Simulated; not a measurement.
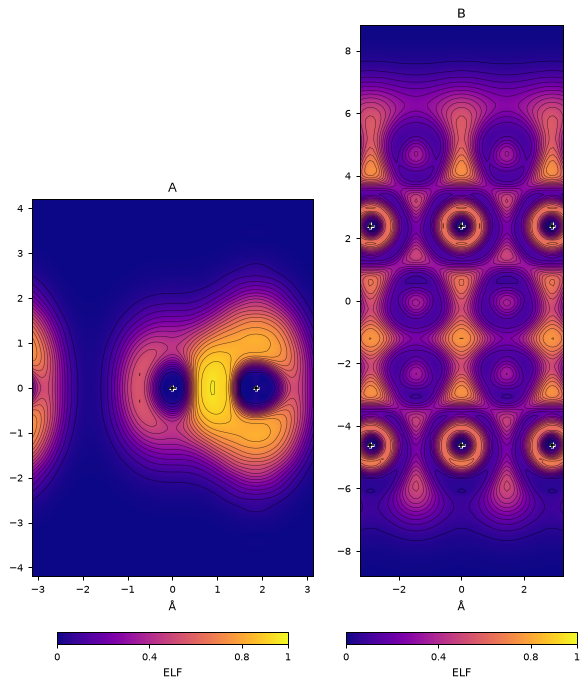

The ELF of 2 systems, each on a plane through atoms (crosses mark nuclei in the plane).

Level of theory: DFT PBE, scalar-relativistic, plane waves, PAW.

System 1: Ti (slab), the (100) plane of the calculation cell, a cut from vacuum to vacuum. Computed without spin polarisation.

```
CELL_PARAMETERS angstrom
2.90765 0.00000 0.00000
-1.45382 2.51810 0.00000
0.00000 0.00000 24.49634
ATOMIC_POSITIONS crystal
Ti 0.66667 0.33333 0.31162
Ti 0.33333 0.66667 0.40180
Ti 0.00000 0.00000 0.50000
Ti 0.66667 0.33333 0.59820
Ti 0.33333 0.66667 0.68838
```

System 2: BP (slab), the (110) plane of the calculation cell, a cut from vacuum to vacuum. 

```xyz
2
Lattice="3.2140 0.0000 0.0000 -1.6070 2.7834 0.0000 0.0000 0.0000 23.8000" Properties=species:S:1:pos:R:3 pbc="T T T"
B     0.0000    1.8556    9.0000
P     1.6070    0.9278    9.0000
```

> Match each panel to its system.

Panel A is system 2, BP: the plane holds B and P. B–P (1.86 Å): the ELF peaks at about 0.95 between the atoms, as expected for a shared electron pair. Panel B is system 1, Ti: the plane holds Ti. Ti–Ti (2.91 Å): the ELF is about 0.25 at the midpoint (no shared electron pair shows on this line).

Wall times: PBE cell relaxation (2 atoms), 11 s on 4 threads of Arm Neoverse V2; PBE relaxation (5 atoms), 65 s on one thread of Arm Neoverse V1. The times give a sense of scale, and aren't a controlled comparison. The hosts were shared with other jobs. The program was a development build.
